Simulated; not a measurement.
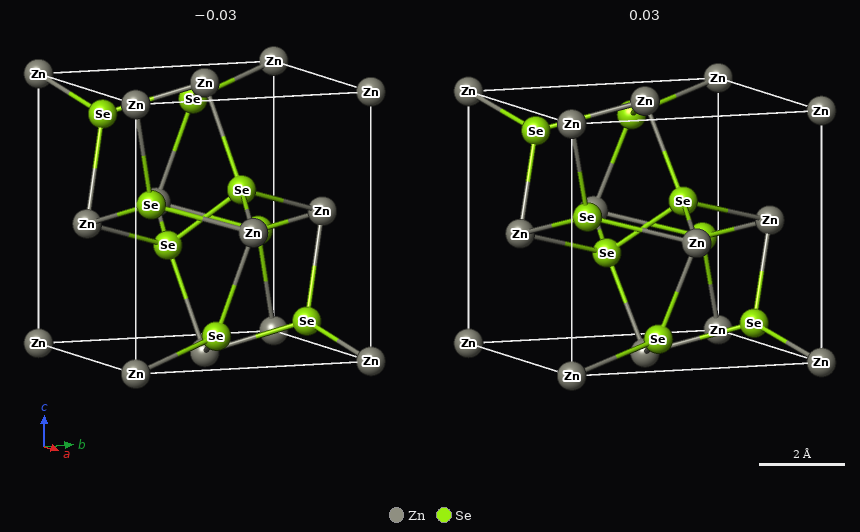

Crystalline ZnSe₂ (set up in Pa-3), under biaxial strain in the a–b plane (c and atoms relaxed), with energies (extrapolated to zero smearing) counted from the relaxed crystal, which is the row at zero. The picture shows the first and the last member. Style: ball-and-stick. Shown: the cell of the calculation, slightly off an axis.

Computed with an electronic-structure code: DFT PBEsol, scalar-relativistic, plane waves, PAW. Settings: plane-wave cutoff 420 eV; k-point mesh 6 × 6 × 6; occupations gaussian; smearing width 0.02 eV; no spin polarisation; force threshold 0.008 eV/Å.

```
strain  energy (meV/atom)  a (Å)  c (Å)  band gap (eV)
 −0.03              11.79  6.052  6.467           0.45
−0.015                  ?      ?      ?              ?
   0.0               0.00  6.239  6.239           0.68
 0.015               2.28  6.333  6.135           0.62
  0.03               8.33  6.426  6.043           0.66
```

Q: One row is withheld. What does the calculation give there?

A: A parabola through three neighbouring rows (−0.03, 0.0, 0.015) gives, with Lagrange weights, (0.3333)(11.79) + (1.0000)(0.00) + (−0.3333)(2.28) = 3.17 meV/atom. The calculation gives 2.68 meV/atom (a = 6.146 Å, c = 6.350 Å). The estimate is 0.49 meV/atom too high. For the gap a parabola through the rows −0.03, 0.0, 0.015 gives 0.62 eV, and the calculation 0.57 eV (semilocal gaps, lower than measured ones as a rule). From the first member to the last: Se–Zn 2.546 → 2.700 Å, Se–Zn 2.694 → 2.548 Å, Se–Se 2.370 → 2.382 Å.

The whole series:

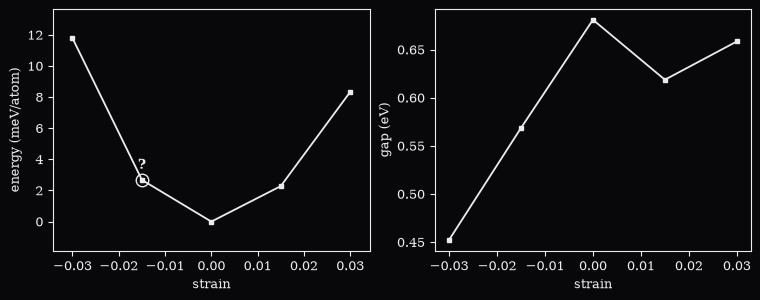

Whether another phase lies lower wasn't checked.

Wall-clock times with 12 atoms in the input, where recorded: PBEsol single point, 15 s; PBEsol cell relaxation (4 runs), 3.6 to 4.2 min each. They ran on 2 threads of Arm Neoverse V2. Launch command: `dft run input.yaml --threads 2 --pin off --max-ram 5120MiB --backend cpu --events-out ev --progress --plain --runs-dir out`. Each time covers all that its run computed. The hosts were shared, and the program was a development build.
